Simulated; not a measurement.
**SiC: geometry relaxation (part 2 of 2)**

SiC (F-43m, 2 atoms in the cell); DFT PBE, scalar-relativistic, plane waves, PAW, no spin polarisation; cutoff 420 eV, 12×12×12 k-mesh, Gaussian smearing of 0.02 eV. The structure derives from an entry of the Crystallography Open Database.

Geometry of the input (Å; fractional positions):
```
0.0000  2.1740  2.1740
2.1740  0.0000  2.1740
2.1740  2.1740  0.0000
Si 0.0000  0.0000  0.0000
C  0.7500  0.7500  0.7500
```

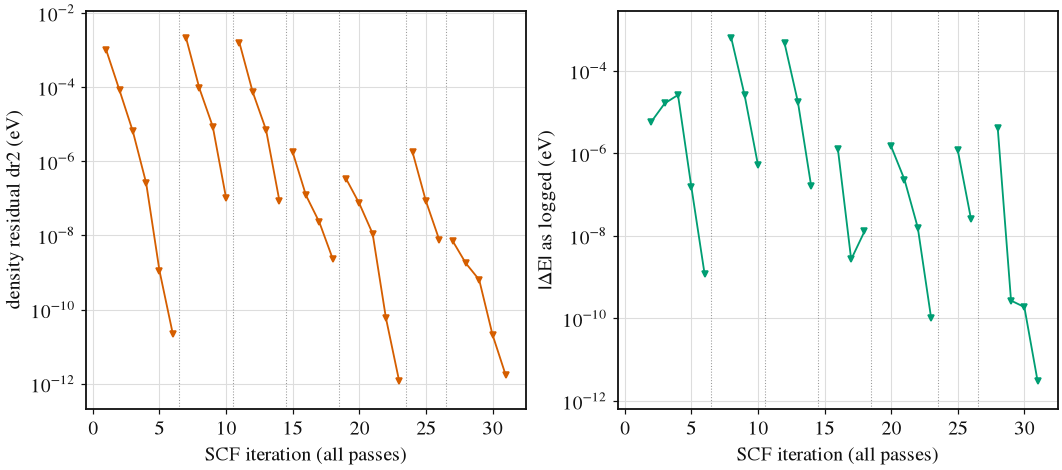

**Figure 1.** Convergence of the self-consistent field: density residual dr2 and size of the energy change against the SCF iteration. The dotted lines part the SCF passes of the relaxation: geometry steps, rejected trials and re-solves on a re-selected basis. The 7 passes take 3 to 6 iterations each, 31 in all.

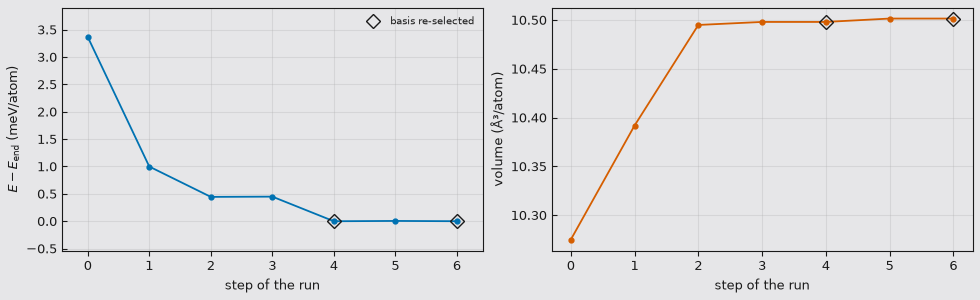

**Figure 2.** Progress of the relaxation, step by step (the first geometry is step 0 here and step 1 in the log).

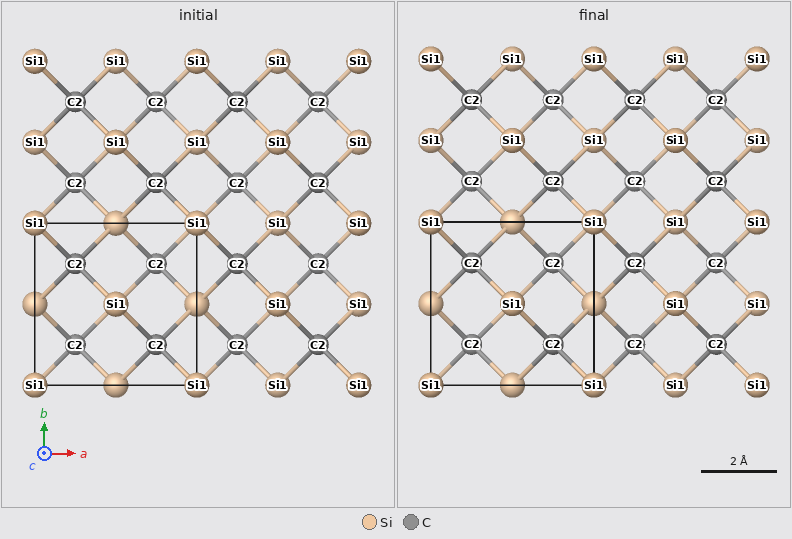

**Figure 3.** Before (left) and after (right) the relaxation, at one scale (ball-and-stick view of the cell 4 times as large as that of the calculation, set on its symmetry axes, repeated 2 × 2 × 1, along the c axis). After 4 geometry steps the energy has fallen by 3.4 meV per atom. All forces vanish by symmetry, so only the cell relaxes. The pressure goes from 4.84 to 0.00 GPa. No atom moves by more than 0.005 Å relative to the cell. Cell: a = b = c 4.348 → 4.380 Å (+0.7 %). Volume +2.2 %. Among the contacts that change: Si1–C2 1.883 → 1.896 Å. The space group stays F-43m (No. 216). The energy change given includes the shifts at the re-selections in mid-walk, which come without any move. A last SCF at the same geometry on a re-selected plane-wave basis shifts the energy by next to nothing (0.0 meV per atom). (Atoms are counted from 1 in the order of the input.)

```
basis re-selected at this cell: Δ(F+E_penalty+E_count) = -9.755e-6 eV, ΔP = +0.000 GPa vs the last step (what re-selecting the basis moved, of the pressure what is left beyond the Pulay correction that the steps carried, after the strain that the cell walked since its last selection, with what the two solves' SCF thresholds leave and, on support functions, any second-order correction that the steps lacked; it is no measure of the basis error at this ecutwfc). This SCF's stress stands 6.41e-4 GPa from its target on what of the cell is left free (relax.cell.stress_tol is 5.00e-2 GPa) and its largest allowed force component is 1.73e-16 eV/Å (relax.f_tol is 5.00e-3 eV/Å): within both
SCF converged after 5 iterations
Free energy (F): -887.160241 eV
Harris-Foulkes:  -887.160241 eV  (|F-HF|=0.00e0)
Internal energy: -887.160241 eV  (E = F + TS)
E sigma→0 (E₀):  -887.160241 eV
Fermi energy:    9.979223 eV
--- Per-component energies (eV) ---
  E_band       = 27.507867
  E_kinetic    = 134.917391
  E_local      = -105.315956  (includes V_loc(G=0)·N_el)
  E_nonlocal   = 51.664151
  E_hartree    = 32.203319
  E_xc         = -105.237090
  E_vxc        = -109.023320  (∫ρ·V_xc dr)
  E_paw        = -612.021124  (= ΣΔE_a)
  E_vpaw       = -9.141046  (= ΣTr[D̂ρ^β])
  E_aug_tail   = 0.000011  (compensation charges beyond the density's cutoff)
  E_ewald      = -283.370943
  E_smearing   = -0.000000  (= −TS)
  E_closure    = 0.000000  (closes the sum)
  Σ components = -887.160241   (vs F -887.160241, Δ=0.00e0)
--- Forces (eV/Å), atoms counted from 1 ---
  atom   1  Si    -0.00000000     0.00000000     0.00000000
  atom   2  C      0.00000000    -0.00000000    -0.00000000
  max |Σ_I F_I| component: 3.70e-17 eV/Å
--- Stress (GPa, compression-positive) ---
        0.000641      -0.000000       0.000000
       -0.000000       0.000641       0.000000
        0.000000       0.000000       0.000641
  P = ⅓ Tr σ = 0.0006 GPa (0.006 kbar)
--- Band table (eV; the first three rows and the last of 72) ---
  k-point 0: bands = ["-5.9944", "9.2927", "9.2927", "9.2927", "15.3326", "16.4997", "16.4997", "16.4997"]
  k-point 1: bands = ["-5.8602", "8.5667", "9.1982", "9.1982", "15.5903", "16.6370", "16.6736", "16.6736"]
  k-point 2: bands = ["-5.4615", "6.9318", "8.9640", "8.9640", "15.4924", "17.0145", "17.0145", "17.4993"]
  k-point 71: bands = ["-0.8225", "2.2909", "4.3731", "4.6653", "14.4801", "18.5856", "18.6088", "18.9975"]
--- Relaxed structure (5 steps of the walk, 5 accepted, 2 SCFs on fresh bases) ---
  F+E_penalty+E_count = -887.16024063 eV   max|allowed force component| = 1.735e-16 eV/Å   (the final SCF, on the basis selected at the relaxed cell)
  cell:  # Å, volume = 21.0030 Å³
    - [3.8128994386097593e-34, 2.1898641073629364, 2.1898641073629364]
    - [2.1898641073629364, 1.0182441602318886e-33, 2.1898641073629364]
    - [2.1898641073629364, 2.1898641073629364, 1.5031011159731515e-33]
  atoms:
    - { symbol: Si, position: [5.670633772356814e-34, -2.3485375021396407e-34, -6.510385885106156e-34] }
    - { symbol: C, position: [0.75, 0.75, 0.75] }
```

Trajectory as extended XYZ (Å, eV, eV/Å), 7 frames, from step=1 to step=7:
```
2
Lattice="0.0000 2.1740 2.1740 2.1740 0.0000 2.1740 2.1740 2.1740 0.0000" Properties=species:S:1:pos:R:3:forces:R:3 step=1 energy=-887.15351 pressure_GPa=4.84
Si    0.0000    0.0000    0.0000    0.0000   0.0000   0.0000
C     3.2610    3.2610    3.2610    0.0000   0.0000   0.0000
2
Lattice="0.0000 2.1822 2.1822 2.1822 0.0000 2.1822 2.1822 2.1822 0.0000" Properties=species:S:1:pos:R:3:forces:R:3 step=2 energy=-887.15824 pressure_GPa=2.24
Si    0.0000    0.0000    0.0000    0.0000   0.0000   0.0000
C     3.2733    3.2733    3.2733    0.0000   0.0000   0.0000
2
Lattice="0.0000 2.1894 2.1894 2.1894 0.0000 2.1894 2.1894 2.1894 0.0000" Properties=species:S:1:pos:R:3:forces:R:3 step=3 energy=-887.15935 pressure_GPa=0.06
Si    0.0000    0.0000    0.0000    0.0000   0.0000   0.0000
C     3.2841    3.2841    3.2841    0.0000   0.0000   0.0000
2
Lattice="0.0000 2.1896 2.1896 2.1896 0.0000 2.1896 2.1896 2.1896 0.0000" Properties=species:S:1:pos:R:3:forces:R:3 step=4 energy=-887.15934 pressure_GPa=0.00
Si    0.0000    0.0000    0.0000    0.0000   0.0000   0.0000
C     3.2844    3.2844    3.2844    0.0000   0.0000   0.0000
2
Lattice="0.0000 2.1896 2.1896 2.1896 0.0000 2.1896 2.1896 2.1896 0.0000" Properties=species:S:1:pos:R:3:forces:R:3 step=5 energy=-887.16024 pressure_GPa=0.07
Si    0.0000    0.0000    0.0000    0.0000   0.0000   0.0000
C     3.2844    3.2844    3.2844    0.0000   0.0000   0.0000
2
Lattice="0.0000 2.1899 2.1899 2.1899 0.0000 2.1899 2.1899 2.1899 0.0000" Properties=species:S:1:pos:R:3:forces:R:3 step=6 energy=-887.16023 pressure_GPa=0.00
Si    0.0000    0.0000    0.0000    0.0000   0.0000   0.0000
C     3.2848    3.2848    3.2848    0.0000   0.0000   0.0000
2
Lattice="0.0000 2.1899 2.1899 2.1899 0.0000 2.1899 2.1899 2.1899 0.0000" Properties=species:S:1:pos:R:3:forces:R:3 step=7 energy=-887.16024 pressure_GPa=0.00
Si    0.0000    0.0000    0.0000    0.0000   0.0000   0.0000
C     3.2848    3.2848    3.2848    0.0000   0.0000   0.0000
```

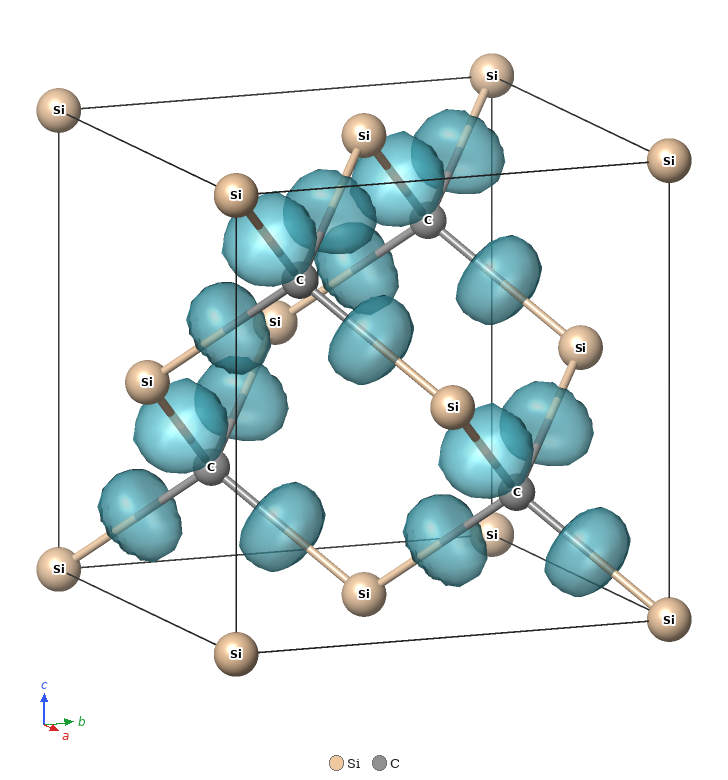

**Figure 4.** Isosurface of the ELF at 0.85 (cyan), seen slightly off an axis. Only the valence region is drawn (cores and ρ < 0.01 e/Å³ removed). Sticks mark near contacts. The outline is the cell set on symmetry axes. Values along some short contacts: In a PAW calculation such maps are meaningful between the atoms, not at the nuclei.

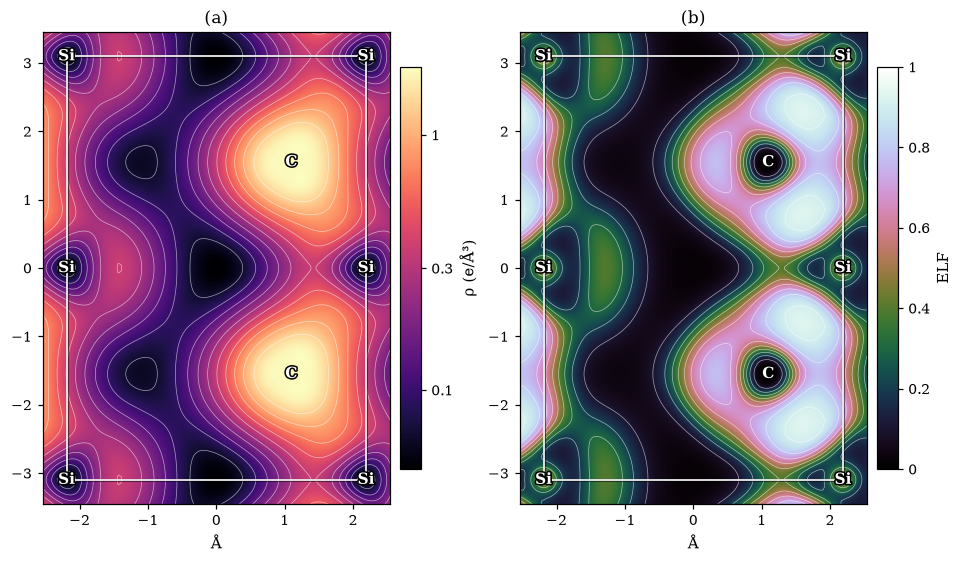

**Figure 5.** (a) valence charge density (pseudo); (b) ELF on the (101) plane of the conventional cell. Si–C (1.90 Å): ρ is about 0.87 e/Å³ halfway; the ELF peaks at about 0.95 between the atoms (a covalent bond). Away from the nuclei the density in this plane falls to 0.05 e/Å³ at its lowest.

Key numbers:

| quantity | value |
| --- | --- |
| outcome | converged |
| space group (tolerance 0.01 Å) | F-43m (216) |
| electrons treated | 8 |
| free energy | −887.1602 eV |
| Fermi energy | 9.979 eV |
| gap on the k-point mesh | 1.37 eV |
| pressure | 0.00 GPa |
| final volume | 21.00 Å³ |
| largest force (length of the vector) at the end | under 0.001 eV/Å |
| final cell | a = 3.097 Å, b = 3.097 Å, c = 3.097 Å, α = 60.00°, β = 60.00°, γ = 60.00° |
| wall time | 4 s (CPU time 14 s) |
| peak memory | 0.3 GiB |

Hardware: 4 threads of Arm Neoverse V1. The host was shared with other jobs. The program was a development build.
